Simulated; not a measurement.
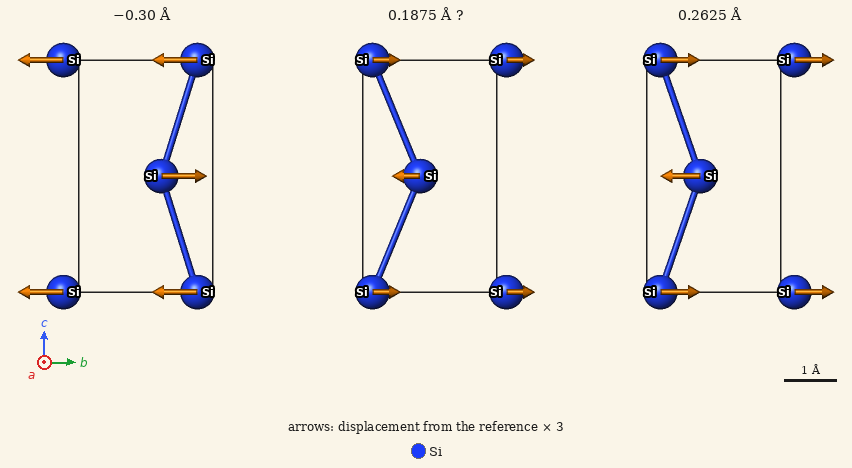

Crystalline Si (P6/mmm): a normal mode of wave vector (0, 1/2, 0) of the primitive cell, folded into a doubled cell, is frozen in with the cell fixed, the amplitude being the largest displacement of an atom. A ball-and-stick model of the cell of the calculation, seen along the a axis. Orange arrows: displacements from the reference.

These are results of DFT LDA, scalar-relativistic, plane waves, PAW, not measurements. Settings: plane-wave cutoff 420 eV; k-point mesh 24 × 22 × 14; occupations gaussian; smearing width 0.15 eV; no spin polarisation. Energies (free energies at the smearing named) are counted from the relaxed crystal.

| largest displacement (Å) | ΔE (meV/cell) |
| --- | --- |
| −0.3000 | 143.0 |
| −0.1500 | 35.3 |
| 0.0000 | 0.0 |
| 0.0375 | 2.1 |
| 0.0750 | 8.6 |
| 0.1125 | 19.6 |
| 0.1875 | ? |
| 0.2250 | 80.5 |
| 0.2625 | 109.7 |

> Estimate the missing energy from the other rows, and compare with the calculation.

A straight line between the two neighbours gives 60.2 meV/cell. A cubic through the four nearest rows (0.0750, 0.1125, 0.2250, 0.2625) gives, with Lagrange weights, (−0.2000)(8.6) + (0.5000)(19.6) + (1.0000)(80.5) + (−0.3000)(109.7) = 55.7 meV/cell. The calculation gives 55.7 meV/cell, so the cubic is right to the digits shown and the straight line 4.5 meV/cell too high, as the curve bends upwards here.

The whole profile:

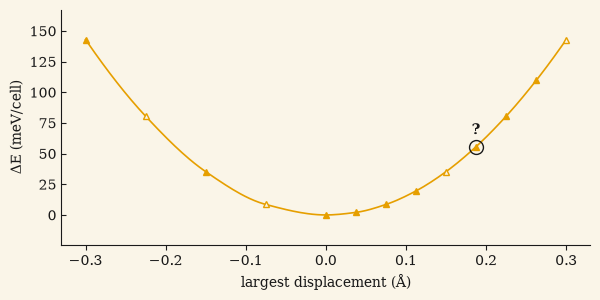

Wall times, where recorded: LDA single point (9 runs, 2 atoms), 2.6 to 3.8 s each; LDA phonon run, 13 s. They ran on 2 threads of AMD EPYC 9R45 (Zen 5). Launch command: `dft run input.yaml --threads 2 --pin off --max-ram 5120MiB --backend cpu --events-out ev --progress --plain --runs-dir out`. The times give a sense of scale, and aren't a controlled comparison. The hosts were shared, so the times are rough. The program was a development build.
